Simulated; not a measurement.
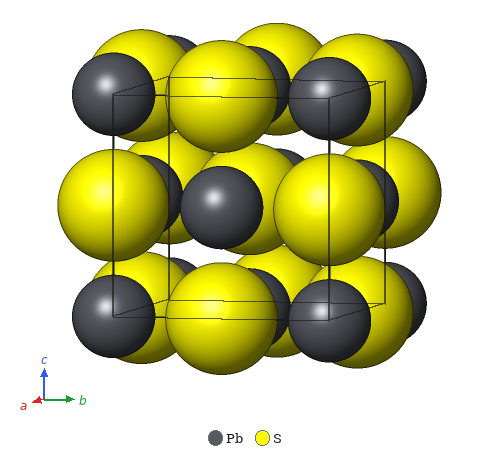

Space-filling representation of a periodic structure, projected from a general direction. One conventional unit cell is outlined, and atoms on its boundary appear in each equivalent place.

Explain the picture.

This is PbS. It belongs to space group Fm-3m (No. 225) and has a face-centred cubic lattice. Type of structure: rock salt (NaCl type). It has 8 atoms to the cell (4 Pb, 4 S). The Pb atoms are each bonded to six S in an octahedral arrangement. The S atoms are each bonded to six Pb in an octahedral arrangement.

The structure comes from a structure as deposited in the Crystallography Open Database. Earlier steps of the study may have refined or changed the cell and positions. It went into a calculation with the program.

Time and hardware: the run behind this (2 atoms in its input) took 17 s on one thread (processor not recorded). The program was a development build.
